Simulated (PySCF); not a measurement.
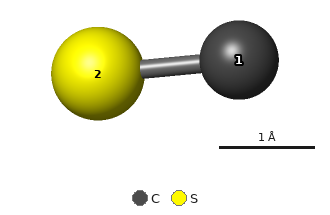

Fig. 1: The input geometry (ball-and-stick view of the molecule without its box, seen at a tilt; atoms are numbered from 1 in the order of the input). Bond lengths as drawn: C–S 1.54 Å.

# CS: charges calculation

CS (2 atoms in the cell), computed with Kohn-Sham DFT of a periodic cell in Gaussian orbitals, HSE03 with D3(BJ), def2-svp (all-electron), no spin polarisation (PySCF 2.14.0).

It belongs to a series of runs on one base structure; here: atoms moved at random by about 0.05 A.

Input:
```python
import json
import numpy as np
from pyscf.pbc import gto, scf, dft, df

cell = gto.Cell()
cell.basis = 'def2-svp'
cell.fromfile('CS.cif')
cell.exp_to_discard = 0
cell.precision = 1e-08
cell.max_memory = 2520  # MB
cell.verbose = 4
cell.build()

res = {}
from pyscf.dispersion import dftd3
d = dftd3.DFTD3Dispersion(cell, xc='hse03', version='d3bj', atm=False).get_dispersion(grad=True)
print('dispersion energy = %.10f' % d['energy'])
res['e_disp'] = float(d['energy'])

kpts = cell.make_kpts([1, 1, 1])
mf = dft.KRKS(cell, kpts, xc='hse03', exxdiv='ewald')
mf = mf.density_fit()
mf.with_df._cderi = 'cderi.h5'  # three-centre integrals saved by an earlier run on this cell, basis and mesh
mf.conv_tol = 1e-07
mf.max_cycle = 60

mf.kernel()
res.update(converged=bool(mf.converged), e_tot=mf.e_tot, nelec=cell.nelectron, nao=cell.nao, mesh=list(map(int, cell.mesh)), a=cell.lattice_vectors().tolist(), coords=cell.atom_coords().tolist(),
           mo_energy=[np.real(x).tolist() for x in mf.mo_energy], mo_occ=[np.real(x).tolist() for x in mf.mo_occ])
res.update(kpts=cell.get_scaled_kpts(kpts).tolist())
res['parts'] = {k: float(np.real(v)) for k, v in mf.scf_summary.items() if np.isscalar(v)}
json.dump(res, open('results.json', 'w'))
if not mf.converged:
    raise SystemExit('SCF not converged')

print('levels (eV)')
for i, kp in enumerate(res['kpts'][:40]):
    print('k %7.4f %7.4f %7.4f  ' % tuple(kp), ' '.join('%.3f' % (x * 27.211386) for x in res['mo_energy'][i][:16]))

# Mulliken populations
dm, s = np.asarray(mf.make_rdm1()), np.asarray(mf.get_ovlp())
sites = cell.aoslice_by_atom()[:, 2:]
tot = np.einsum('kij,kji->i', dm, s).real / len(kpts)
res['mulliken'] = [cell.atom_charge(i) - tot[a0:a1].sum() for i, (a0, a1) in enumerate(sites)]
print('Mulliken charges', np.round(res['mulliken'], 5))
res['meta_lowdin'] = mf.mulliken_meta()[1].tolist()
res['done'] = True
json.dump(res, open('results.json', 'w'))
```

File CS.cif:
```
data_CS
_cell_length_a 9.00000000
_cell_length_b 9.00000000
_cell_length_c 11.00000000
_cell_angle_alpha 90.00000000
_cell_angle_beta 90.00000000
_cell_angle_gamma 90.00000000
_space_group_name_H-M_alt 'P1'
_space_group_name_Hall 'P 1'
_space_group_IT_number 1
loop_
_space_group_symop_operation_xyz
'x,y,z'
loop_
_atom_site_label
_atom_site_type_symbol
_atom_site_symmetry_multiplicity
_atom_site_Wyckoff_symbol
_atom_site_fract_x
_atom_site_fract_y
_atom_site_fract_z
_atom_site_occupancy
C1 C 1 a 0.5029380000 0.5041070000 0.4294660000 1
S1 S 1 a 0.5049740000 0.5067400000 0.5693770000 1
```

Command:
```bash
OMP_NUM_THREADS=2 python -u run.py > log
```

What the program printed:
```
Discarded 0 diffused primitive functions, 0 contracted functions
dispersion energy = -0.0013700123

******** <class 'pyscf.pbc.dft.krks.KRKS'> ********
method = KRKS
initial guess = minao
damping factor = 0
level_shift factor = 0
DIIS = <class 'pyscf.scf.diis.CDIIS'>
diis_start_cycle = 1
diis_space = 8
diis_damp = 0
SCF conv_tol = 1e-07
SCF conv_tol_grad = None
SCF max_cycles = 60
direct_scf = True
direct_scf_tol = 1e-13

******** PBC SCF flags ********
N kpts = 1
Exchange divergence treatment (exxdiv) = ewald
    madelung (= occupied orbital energy shift) = 0.15384636826407444
    Total energy shift due to Ewald probe charge = -1/2 * Nelec*madelung = -1.6923100509
DF object = <pyscf.pbc.df.df.GDF object>
XC functionals = hse03
small_rho_cutoff = 0
radial grids:
    Treutler-Ahlrichs [JCP 102, 346 (1995); DOI:10.1063/1.469408] (M4) radial grids

becke partition: Becke, JCP 88, 2547 (1988); DOI:10.1063/1.454033
pruning grids: <function nwchem_prune>
grids dens level: 3
symmetrized grids: False
atomic radii adjust function: <function treutler_atomic_radii_adjust>
Set gradient conv threshold to 0.000316228

******** <class 'pyscf.pbc.df.rsdf_builder._RSNucBuilder'> ********
mesh = [33 33 39] (42471 PWs)
ke_cutoff = 16.491259992236976
omega = 0.5109509378179604
exclude_d_aux = False
exclude_dd_block = True
j2c_eig_always = False
has_long_range = True
tot grids = 32938
cell vol = 6012.76603  sum(weights) = 6035.58912
nelec by numeric integration = 21.9999970148628
Create RSH-DF object <pyscf.pbc.df.df.GDF object> for omega=-0.10606601717798213

******** <class 'pyscf.pbc.df.df.GDF'> ********
auxbasis = def2-svp-jkfit
exp_to_discard = 0
len(kpts) = 1
Drop 0 primitive fitting functions
make aux basis, num shells = 63, num cGTOs = 203
auxcell.rcut 20.150636725068953

******** <class 'pyscf.pbc.df.rsdf_builder._RSGDFBuilder'> ********
mesh = [ 9  9 11] (891 PWs)
ke_cutoff = 0.745366395802787
omega = 0.10606601717798213
exclude_d_aux = True
exclude_dd_block = True
j2c_eig_always = False
has_long_range = True
init E= -436.451681263923
  HOMO = -0.290159013885  LUMO = -0.0986137007052  gap/eV = 5.21221
nelec by numeric integration = 21.999997356730272
cycle= 1 E= -436.126016089467  delta_E= 0.326  |g|= 0.0778  |ddm|=  1.8
  HOMO = -0.302584489658  LUMO = -0.0904327652053  gap/eV = 5.77294
nelec by numeric integration = 21.999997308772418
cycle= 2 E= -436.126640086167  delta_E= -0.000624  |g|= 0.06  |ddm|= 0.226
  HOMO = -0.311023196527  LUMO = -0.0929784740872  gap/eV = 5.93330
nelec by numeric integration = 21.999997315156623
cycle= 3 E= -436.125936563839  delta_E= 0.000704  |g|= 0.0794  |ddm|= 0.14
  HOMO = -0.304968932395  LUMO = -0.0891439278581  gap/eV = 5.87290
nelec by numeric integration = 21.99999731772251
cycle= 4 E= -436.127844978135  delta_E= -0.00191  |g|= 0.0036  |ddm|= 0.0763
  HOMO = -0.305486417414  LUMO = -0.0892447758091  gap/eV = 5.88423
nelec by numeric integration = 21.999997317232477
cycle= 5 E= -436.12784863195  delta_E= -3.65e-06  |g|= 0.000669  |ddm|= 0.00592
  HOMO = -0.305575920117  LUMO = -0.0893703286844  gap/eV = 5.88325
nelec by numeric integration = 21.999997317283327
cycle= 6 E= -436.127848767044  delta_E= -1.35e-07  |g|= 0.000105  |ddm|= 0.00106
  HOMO = -0.305536647244  LUMO = -0.0893374566435  gap/eV = 5.88308
nelec by numeric integration = 21.999997317260373
cycle= 7 E= -436.127848770438  delta_E= -3.39e-09  |g|= 2.78e-05  |ddm|= 0.000224
  HOMO = -0.305547887072  LUMO = -0.0893439835731  gap/eV = 5.88321
```

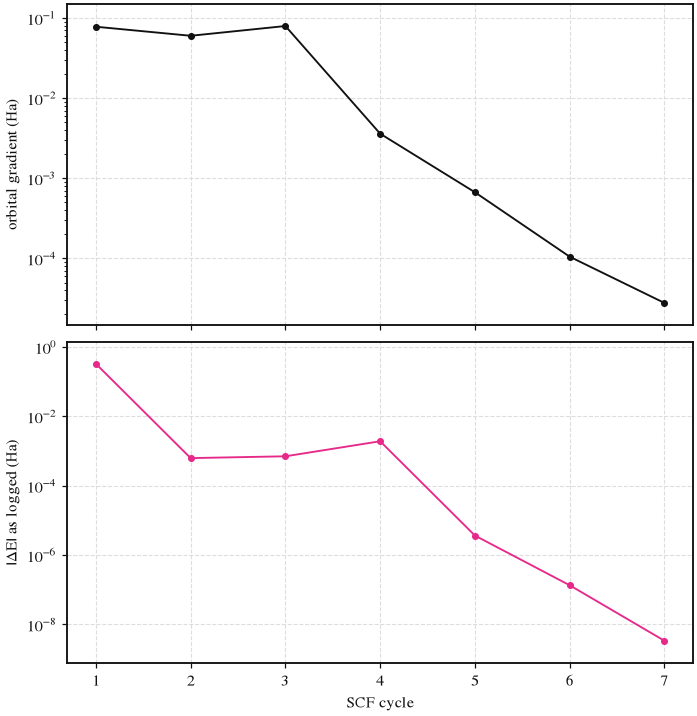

Fig. 2: Convergence of the self-consistent field: orbital gradient and size of the energy change against the SCF cycle. The residual falls almost steadily, with no more than small rises.

```
nelec by numeric integration = 21.99999731726343
Extra cycle  E= -436.127848768799  delta_E= 1.64e-09  |g|= 7.77e-05  |ddm|= 0.000109
converged SCF energy = -436.127848768799
levels (eV)
k  0.0000  0.0000  0.0000   -2422.929 -280.667 -218.795 -162.644 -162.644 -162.618 -22.886 -14.036 -9.569 -9.569 -8.314 -2.431 -2.431 3.995 8.196 12.163
Mulliken charges [-0.08787  0.08787]
 ** Mulliken pop on meta-lowdin orthogonal AOs **
 ** Mulliken pop  **
pop of  0 C 1s            1.99992
pop of  0 C 2s            1.69235
pop of  0 C 3s            0.02664
pop of  0 C 2px           0.60301
pop of  0 C 2py           0.60307
pop of  0 C 2pz           1.27420
pop of  0 C 3px           0.00017
pop of  0 C 3py           0.00017
pop of  0 C 3pz           0.00791
pop of  0 C 3dxy          0.00000
pop of  0 C 3dyz          0.00356
pop of  0 C 3dz^2         0.00914
pop of  0 C 3dxz          0.00355
pop of  0 C 3dx2-y2       0.00000
pop of  1 S 1s            2.00000
pop of  1 S 2s            1.99986
pop of  1 S 3s            1.73206
pop of  1 S 4s            0.01438
pop of  1 S 2px           1.99989
pop of  1 S 2py           1.99989
pop of  1 S 2pz           1.99987
pop of  1 S 3px           1.38501
pop of  1 S 3py           1.38499
pop of  1 S 3pz           1.22103
pop of  1 S 4px           0.00154
pop of  1 S 4py           0.00154
pop of  1 S 4pz           0.01320
pop of  1 S 3dxy          0.00000
pop of  1 S 3dyz          0.00691
pop of  1 S 3dz^2         0.00924
pop of  1 S 3dxz          0.00691
pop of  1 S 3dx2-y2       0.00000
 ** Mulliken atomic charges  **
charge of    0C =     -0.22369
charge of    1S =      0.22369
```

Key numbers:

| quantity | value |
| --- | --- |
| outcome | converged |
| electrons in bands | 22 |
| free energy | −11867.6806 eV |
| total energy | −11867.6806 eV |
| dispersion energy | −0.0373 eV |
| Fermi energy of the self-consistent step | −8.314 eV |
| gap on the k-point mesh | 5.88 eV |
| hardware | 2 threads of Intel Xeon @ 2.50GHz (Skylake/Cascade Lake), 189 GiB of memory available, shared host |
| wall time | 8.3 s (CPU time 12 s) |
| peak memory | 0.46 GiB |
